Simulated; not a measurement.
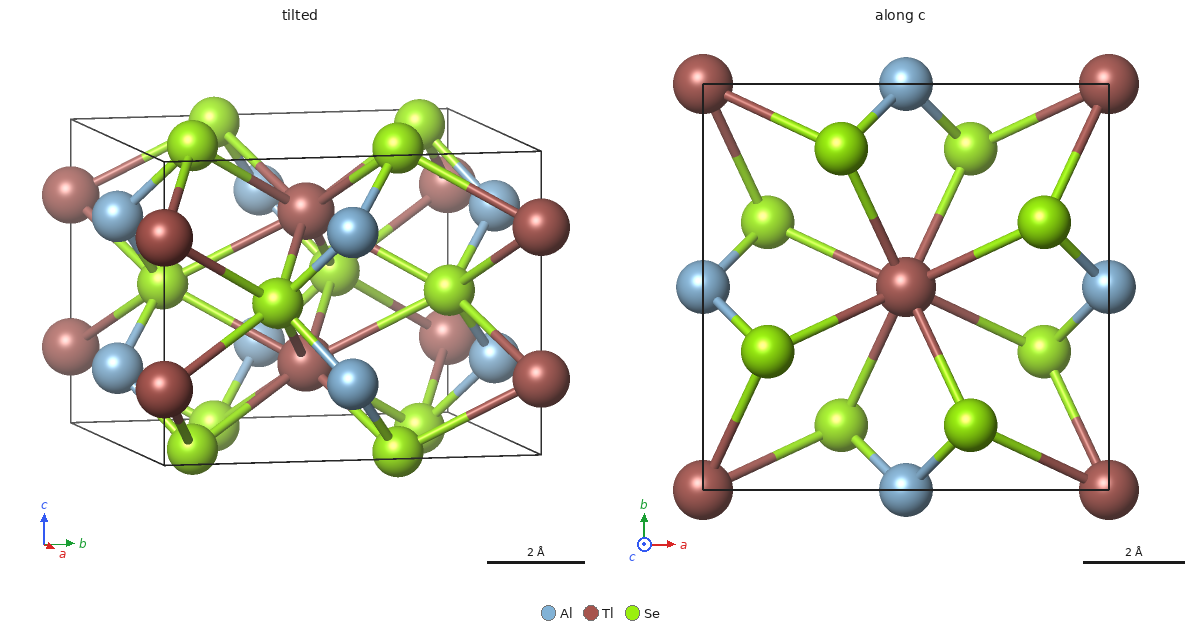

The figure gives a ball-and-stick picture of the atoms, viewed slightly off an axis and along the c axis. The conventional unit cell is drawn as a box.

Composition: AlTlSe2. The symmetry is that of I4/mcm (No. 140), on a body-centred tetragonal lattice. Cell content 4 Al, 4 Tl, 8 Se; Z = 4.

It goes back to a structure as deposited in the Crystallography Open Database. Earlier steps of the study, as a rule a relaxation of our own, may have changed the cell and positions, so they can lie some per cent off the listed ones. It was run through an electronic-structure code as a DFT input.

The HSE06 single point behind this (8 atoms in its input) took 1.9 min of wall time on one NVIDIA H100 GPU, with 2 threads of AMD EPYC 7R13 (Zen 3). The host was shared, so the time is rough. The program was a development build.
